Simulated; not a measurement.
## Single-point calculation of Al

- system: Al (P6₃/mmc, 6 atoms in the cell)
- method: DFT PBEsol+D3(BJ), scalar-relativistic, plane waves, PAW, PAW set soft_1, no spin polarisation

The structure derives from a Materials Project entry. Figures and captions count atoms from 1; the log counts them from 0 in places.

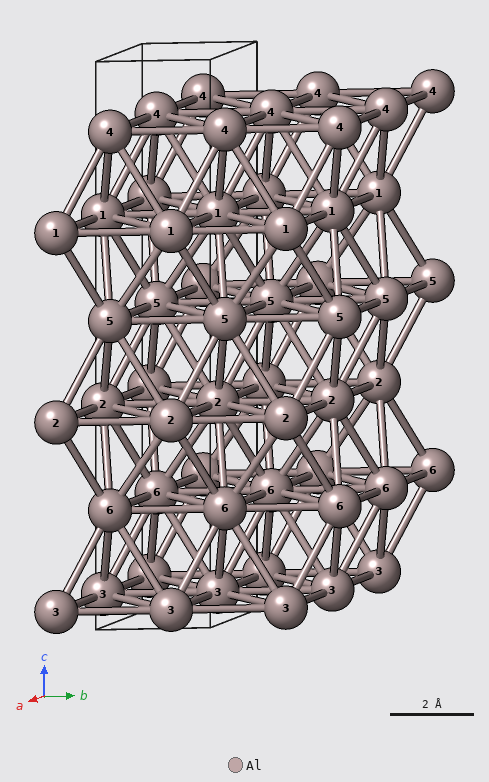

The structure (ball-and-stick view of the reduced cell, repeated 3 × 3 × 1, seen slightly off an axis; atoms are numbered from 1 in the order of the input). An atom can appear more than once, as a periodic image.

Results in brief

```tsv
quantity	value
outcome	converged
space group (tolerance 0.01 Å)	P6₃/mmc (194)
electrons treated	18
free energy	−3149.0756 eV
Fermi energy	8.425 eV
gap on the k-point mesh	none (metallic)
pressure	0.08 GPa
largest force (length of the vector)	under 0.001 eV/Å
hardware	2 threads of Arm Neoverse N1, 98 GiB of memory available, shared host
wall time	15 s (CPU time 29 s)
peak memory	0.46 GiB
```

Warnings of the run: the PAW datasets were made with another functional.

The input
```yaml
crystal:
  lattice:
    - [-2.7899121276, 0.0, 0.0]
    - [-1.3949560638, -2.4161347768, 0.0]
    - [0.0, 0.0, 13.9412785744]
  atoms:
    - { symbol: Al, position: [0.6666666667, 0.6666666667, 0.25] }
    - { symbol: Al, position: [0.6666666667, 0.6666666667, 0.5833333333] }
    - { symbol: Al, position: [0.6666666667, 0.6666666667, 0.9166666667] }
    - { symbol: Al, position: [0.3333333333, 0.3333333333, 0.0833333333] }
    - { symbol: Al, position: [0.3333333333, 0.3333333333, 0.4166666667] }
    - { symbol: Al, position: [0.3333333333, 0.3333333333, 0.75] }
basis:
  ecutwfc: 420
kpoints:
  mp_grid: { grid: [18, 18, 4] }
hamiltonian:
  xc: pbesol
  pseudopotentials: { kind: paw, paw: { folder: soft_1 } }
  dispersion: d3bj
scf:
  occupations: { method: gaussian, width: 0.15 }
output:
  forces: true
  stress: true
  eigenvalues: true
  write_density: true
  write_potential: true
  elf: true
  volumetric_format: npy
```

Command:
```bash
dft run input.yaml --threads 2 --pin off --max-ram 4096MiB --backend cpu --events-out ev --progress --plain --runs-dir out
```

What the program printed
```
Warning: [file] the record states the generating functional pbe (its physics header spells it `PBE`), which answers neither for hamiltonian.xc's functional nor for the pbesol family's — results may be inconsistent (PPs are generated against a specific XC)
Engine: dft, aarch64-unknown-linux-gnu
Pseudopotentials: kind: paw
Pseudopotential: Al, paw, valence charge 3, recommended cutoff 420 eV (normal), [file]
Functional definition: PBEsol
  exchange = pbesol_x
  correlation = pbesol_c
Crystal: 6 atoms, lattice volume = 93.975 Å³
Basis set: ecut = 420 eV, 1859 PW (Γ), exchange–correlation on 40×40×192 points (8 copies of the dense FFT grid, shifted against one another)
Bands: 15, of which v1, the nominal top of the filled ones, is band 9 counted from 1 (8 counted from 0)
Symmetry: 72 space group operations
Space group: P63/mmc (ITA 194), of the structure as read, at distance tolerance 4.5e-5 Å
k-points: 111 of 1296
Non-local potential: Al, projectors of the file, l = 0: 2, l = 1: 2, l = 2: 1
PAW form: soft (Blöchl's): semilocal exchange-correlation on the pseudo side does not see the compensation charge
PAW frozen core: Al, regenerated for the run's functional, and the local potential with it (the file was generated under x = pbe(κ = 0.804, μ = 0.2195149727645171), c = pbe(β = 0.06672455060314922))
PAW one-centre angular grid: Al, 110 points (default); XC on 64 Gauss nodes
Initial density: superposition of atomic densities (chi_scale 0.1, normalization cell)
Initial wavefunctions: pseudopotential atomic-orbital guess
Functional: x = pbesol(κ = 0.804, μ = 0.12345679012345678), c = pbesol(β = 0.046)
SCF iter   1: F=—  HF=-3149.396333 eV  |F-HF|=—  |Δ(HF+E_count)|=         —  Δρ=2.33e-2  dr2=5.44e-1  ethr=3.10e-3  ⟨swp⟩=7.9  Hψ=26652  notcnv=0  defer=45
automatic band count: the SCF goes on with 21 bands, as 15 were too few: the levels above may hold too much charge
preconditioner: auto → none  [metal: Δε(μ)=0.036 eV  Ē_g=9.221 eV  σ=0.150 eV  W_gap=0.13  n_scr=8 (ndim 8)  ℏωp=16.3 eV  f_vac=0.000  D(μ)=2.74/eV (n_scr^D=10)  sad-step TF]
SCF iter   2: F=—  HF=-3149.223665 eV  |F-HF|=—  |Δ(HF+E_count)|=   1.73e-1  Δρ=1.53e-2  dr2=2.35e-1  ethr=3.02e-3  ⟨swp⟩=1.0  Hψ=3219  notcnv=0  defer=49
SCF iter   3: F=—  HF=-3149.076281 eV  |F-HF|=—  |Δ(HF+E_count)|=   1.47e-1  Δρ=3.01e-4  dr2=3.06e-5  ethr=1.31e-3  ⟨swp⟩=1.3  Hψ=1883  notcnv=0  defer=59
SCF iter   4: F=—  HF=-3149.075577 eV  |F-HF|=—  |Δ(HF+E_count)|=   7.04e-4  Δρ=7.81e-5  dr2=5.35e-6  ethr=1.70e-7  ⟨swp⟩=2.1  Hψ=2851  notcnv=0  defer=59
iter 5 did not close the SCF: its close was put off for the readings that it lacked (scf_convergence_deferred on its scf_iter line)
SCF iter   5: F=-3149.075609 eV  HF=-3149.075609 eV  |F-HF|=1.08e-8  |Δ(HF+E_count)|=   3.22e-5  Δρ=4.62e-6  dr2=6.51e-9  ethr=2.97e-8  ⟨swp⟩=2.5  Hψ=2851  notcnv=0  defer=59
SCF iter   6: F=-3149.075609 eV  HF=-3149.075609 eV  |F-HF|=3.82e-11  |Δ(HF+E_count)|=   1.14e-8  Δρ=4.90e-7  dr2=1.12e-10  ethr=3.62e-11  ⟨swp⟩=8.9  Hψ=14310  notcnv=0
SCF 1 converged in 6 iterations: F = -3149.075609 eV  dr2 = 1.12e-10
  greatest PAW one-centre occupation: 0.458 electrons in one spin orbital (limit 2), on the Al atom at site 5 (counted from 0), in its partial waves of l = 0
SCF converged after 6 iterations
Free energy (F): -3149.075609 eV
Harris-Foulkes:  -3149.075609 eV  (|F-HF|=3.82e-11)
Internal energy: -3149.044709 eV  (E = F + TS)
E sigma→0 (E₀):  -3149.060159 eV
Entropy (-TS):   -0.030900 eV (-5.150 meV/atom)
Fermi energy:    8.425496 eV
--- Per-component energies (eV) ---
  E_band       = 69.656156
  E_kinetic    = 139.878208
  E_local      = 67.018531  (includes V_loc(G=0)·N_el)
  E_nonlocal   = 61.524012
  E_hartree    = 0.623472
  E_xc         = -226.643939
  E_vxc        = -178.863571  (∫ρ·V_xc dr)
  E_paw        = -2740.774545  (= ΣΔE_a)
  E_vpaw       = -21.147955  (= ΣTr[D̂ρ^β])
  E_aug_tail   = -0.000020  (compensation charges beyond the density's cutoff)
  E_ewald      = -448.776097
  E_disp       = -2.009167  (pairwise vdW)
  E_core_change = 0.114834  (= ΣΔE_core)
  E_smearing   = -0.030900  (= −TS)
  E_closure    = 0.000000  (closes the sum)
  Σ components = -3149.075609   (vs F -3149.075609, Δ=0.00e0)
--- Forces (eV/Å), atoms counted from 1 ---
  atom   1  Al     0.00000000     0.00000000     0.00000000
  atom   2  Al    -0.00000000     0.00000000     0.00000000
  atom   3  Al    -0.00000000     0.00000000     0.00000000
  atom   4  Al     0.00000000    -0.00000000    -0.00000000
  atom   5  Al    -0.00000000    -0.00000000    -0.00000000
  atom   6  Al     0.00000000    -0.00000000    -0.00000000
  max |Σ_I F_I| component: 7.71e-18 eV/Å
--- Stress (GPa, compression-positive) ---
        0.541428      -0.000000       0.000000
        0.000000       0.541428       0.000000
        0.000000       0.000000      -0.837438
  P = ⅓ Tr σ = 0.0818 GPa (0.818 kbar)
--- Band table (eV; the first three rows and the last of 111) ---
  k-point 0: bands = ["-3.0610", "-2.3026", "-2.3026", "-0.0521", "-0.0521", "3.5254", "3.7255", "8.6308", "8.6308", "14.7945", "14.7945", "19.7263", "19.7263", "19.8818", "19.8818", "20.2585", "20.2585", "20.2585", "20.2585", "20.4358", "20.4557"]
  k-point 1: bands = ["-3.0135", "-2.6339", "-1.8779", "-0.7515", "0.7363", "2.5730", "4.7611", "7.2623", "10.0736", "13.1637", "16.4592", "19.6271", "19.7608", "19.7608", "19.9202", "19.9202", "20.0316", "20.0316", "20.2180", "20.2180", "20.5211"]
  k-point 2: bands = ["-2.8710", "-2.8710", "-1.3604", "-1.3604", "1.6122", "1.6122", "5.9712", "5.9712", "11.5866", "11.5866", "18.1135", "18.1135", "19.8633", "19.8633", "19.8633", "19.8633", "20.0340", "20.0340", "20.0340", "20.0340", "20.7311"]
  k-point 110: bands = ["5.2104", "5.2104", "5.2104", "5.2104", "5.3587", "5.3587", "6.0357", "6.0357", "6.7662", "6.7662", "7.6180", "7.6180", "9.5287", "9.5287", "9.7489", "9.7489", "9.7489", "9.7489", "14.0854", "14.0854", "14.2664"]
```

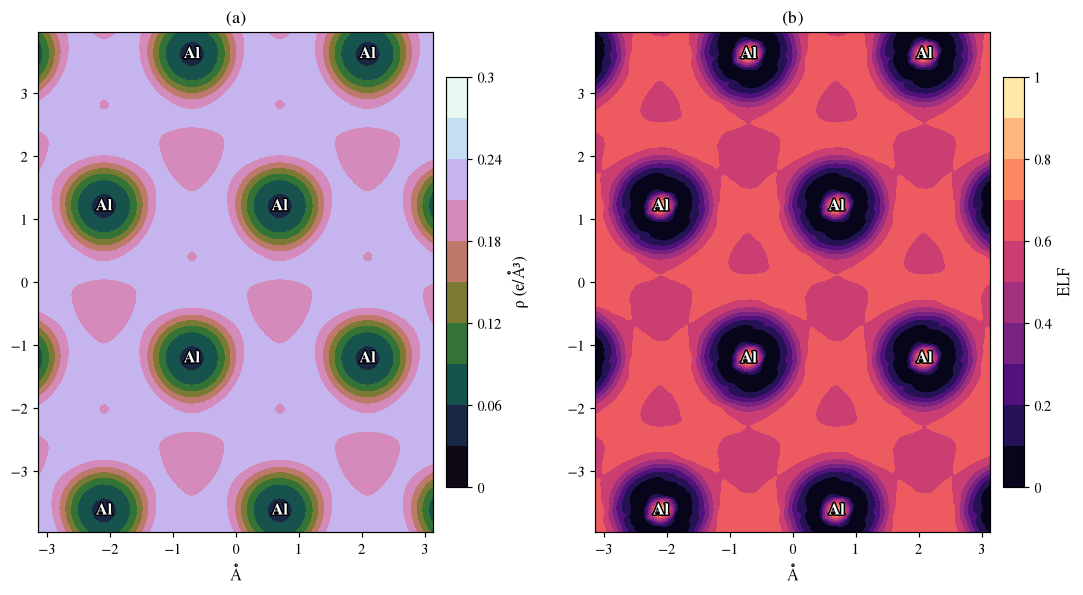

(a) valence charge density (pseudo); (b) electron localisation function on the (001) plane of the calculation cell. Atoms in the plane: Al. Al–Al (2.79 Å): ρ at the midpoint is about 0.22 e/Å³; the ELF is about 0.65 at the midpoint (metallic bonding. Away from the nuclei the density in this plane falls to 0.19 e/Å³ at its lowest. In a PAW calculation such maps are meaningful between the atoms, not at the nuclei.

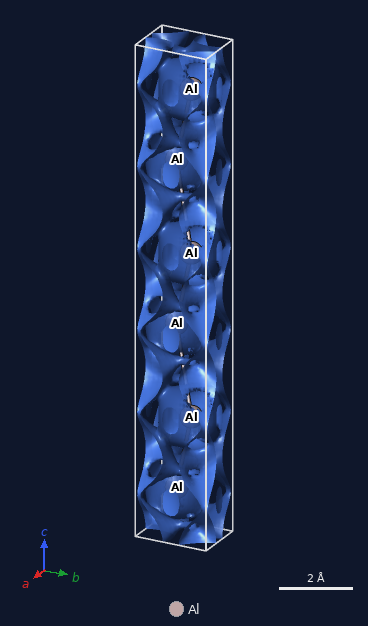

Isosurface of the electron localisation function at 0.55 (blue), seen slightly off an axis. Core shells and regions of very low density are left out. Sticks mark near contacts. The outline is the calculation cell. Values along some short contacts: Al–Al (2.79 Å): the ELF peaks at about 0.65 between the atoms.
